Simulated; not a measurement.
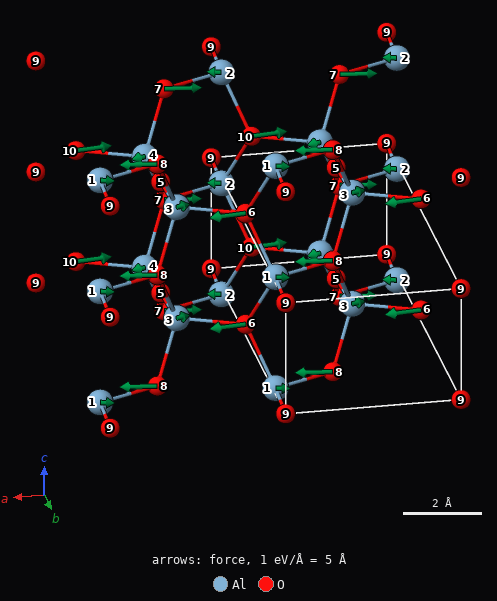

Starting geometry of solid Al2O3 (set up in Pnnm) with the computed forces as green arrows. Style: ball-and-stick. Shown: the cell of the calculation, repeated 2 × 1 × 2 with one cell outlined, from a free direction.

The run lets cell and atoms move.

These are results of Kohn-Sham DFT of a periodic cell, LDA, built-in PAW, not measurements.

The input:
```yaml
crystal:
  lattice:
    - [4.613777, 0.0, 0.0]
    - [0.0, 9.563279, 0.0]
    - [0.0, 0.0, 3.119862]
  atoms:
    - { symbol: Al, position: [0.982975, 0.824573, 0.0] }
    - { symbol: Al, position: [0.017025, 0.175427, 0.0] }
    - { symbol: Al, position: [0.482975, 0.675427, 0.5] }
    - { symbol: Al, position: [0.517025, 0.324573, 0.5] }
    - { symbol: O, position: [0.5, 0.5, 0.5] }
    - { symbol: O, position: [0.123635, 0.75305, 0.5] }
    - { symbol: O, position: [0.376365, 0.25305, 0.0] }
    - { symbol: O, position: [0.623635, 0.74695, 0.0] }
    - { symbol: O, position: [0.0, 0.0, 0.0] }
    - { symbol: O, position: [0.876365, 0.24695, 0.5] }
hamiltonian:
  xc: lda
  pseudopotentials: { kind: paw }
kpoints:
  mp_grid: { grid: [5, 3, 7] }
scf:
  occupations: { method: fermi_dirac, width: 0.05 }
output:
  forces: true
  stress: true
  eigenvalues: true
relax:
  f_tol: 0.01
  max_steps: 40
  cell: { stress_tol: 0.05, p_target: 10.0 }
```

Command:
```bash
dft run input.yaml --threads 4 --pin off --max-ram 11264MiB --backend cpu --events-out ev --progress --plain --runs-dir out
```

Q: Is this structure relaxed? If not, where do the atoms go?

A: It isn't relaxed: the largest force vector, on O atoms, is 0.20 eV/Å. Measured relative to the changing cell, the final displacements run against the starting forces (cosine between the two patterns −0.95). The energy falls by 28.3 meV per atom in 17 accepted moves (22 points after the start). With the target pressure of 10 GPa, the enthalpy E + pV changes by −205 meV per atom. Largest force component: 0.2 eV/Å at the start, 0.00028 eV/Å at the end. The pressure goes from −6.51 to 10.00 GPa. The line search rejected the trial step at point 10 of the run, counted from 0. At 4 points the geometry stayed and the basis and grid were re-selected for the new cell (energy shift of 2.1 meV per atom at most each time). The largest moves relative to the cell, 0.46 Å, are those of O6, O7, O8 and O10. O8 goes roughly along −a. By element the largest moves are O 0.46 Å, Al 0.06 Å. The drawn cell changes as follows: a 4.614 → 3.529 Å (−23.5 %), b 9.563 → 9.406 Å (−1.6 %), c 3.120 → 3.294 Å (+5.6 %); the volume changes by −20.6 %. Near-neighbour distances that change, for instance: Al1–O8 3.048 → 1.864 Å, Al1–O8 (another image) 1.817 → 1.864 Å, Al1–O9 1.679 → 1.645 Å, Al1–O6 1.823 → 1.837 Å. New near contacts form: Al1–O8 (3.05 → 1.86 Å), Al2–O7 (3.05 → 1.86 Å), Al3–O6 (3.05 → 1.86 Å), Al4–O10 (3.05 → 1.86 Å). Among the angles between lasting bonds that change: Al2–O10–Al4 118.6° → 98.2°, O7–Al2–O10 99.9° → 81.8°, O10–Al2–O10 117.7° → 127.5°. The space group (tolerance 0.01 Å) goes from Pnnm (No. 58) to Immm (No. 71).

Time and hardware: a run of the LDA cell relaxation behind this (10 atoms in its input) needed 34 s of wall time on 4 threads of Arm Neoverse V2, with a peak memory of 0.46 GiB. The host was shared with other jobs. The program was a development build.
